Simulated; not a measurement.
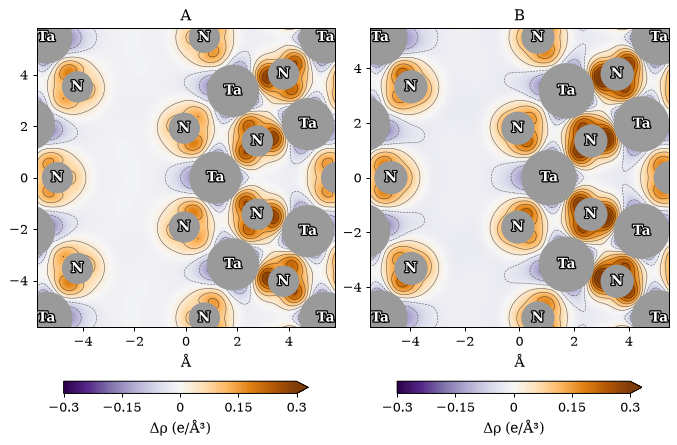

Ta3N5: deformation density on the (100) plane of the conventional cell at two volumes, with the same fractional coordinates and one colour scale. Grey discs cover the cores.

Space group Cmcm.

The calculation used DFT PBE, scalar-relativistic, plane waves, PAW.

Which panel is the larger cell, by how much, and what changes?

Answer. A is the larger cell: A has 120 % of the volume of B.
- The pressure is 5 GPa in B and −29 GPa in A.
- Bader charges in B: Ta +2.59 and N −1.61 to −1.49 e; in A: Ta +2.55 and N −1.58 to −1.46 e.
- The rearranged charge is 0.36 e an atom in B and 0.35 e in A.
- The scaled cell isn't relaxed: forces reach 1.1 eV/Å.

Run times: 2.1 min (base cell) and 2.2 min (scaled cell), on 4 threads of Arm Neoverse N1, on a shared host.
